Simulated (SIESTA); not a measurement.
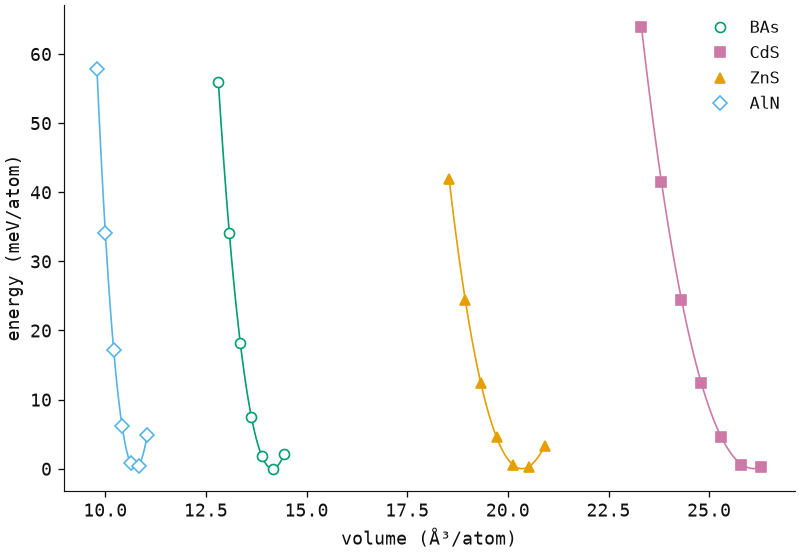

Plotted: energy against volume, with one curve for each compound, for AlN, BAs, CdS and ZnS (all in space group F-43m (No. 216)).

Computed with SIESTA 5.4.2: DFT in numerical atomic orbitals with pseudopotentials, no spin polarisation; energies at scaled volumes of the given cell, shape and fractions fixed, counted from the fit's minimum, third-order Birch-Murnaghan fit. Level: PBE.

- occupations: Fermi–Dirac
- smearing width: 0.05 eV
- potentials: PseudoDojo 0.4 standard, converted to PSML, two zetas on semicore shells

Settings that differ: BAs: k mesh 10×10×10; CdS: k mesh 8×8×8; ZnS: k mesh 9×9×9; AlN: k mesh 10×10×10.

Order the curves by fitted equilibrium volume, smallest first.

Answer. AlN 10.742, BAs 14.151, ZnS 20.350, CdS 26.106 Å³/atom.

Order the curves by fitted bulk modulus, smallest first.

Answer. CdS 55.7, ZnS 70.3, BAs 115.4, AlN 191.8 GPa.

Caveats: mulliken charges mean little with such far-reaching orbitals; short basis over semicore shells (ZnS); valence orbitals made in semicore potential (ZnS).

Cost: 4 timed runs behind this (PBE equation of state; inputs of 2 atoms) needed 2.9 to 8.4 min of wall time each, on one thread of various AMD EPYC and Intel Xeon processors. The hosts were shared with other jobs.
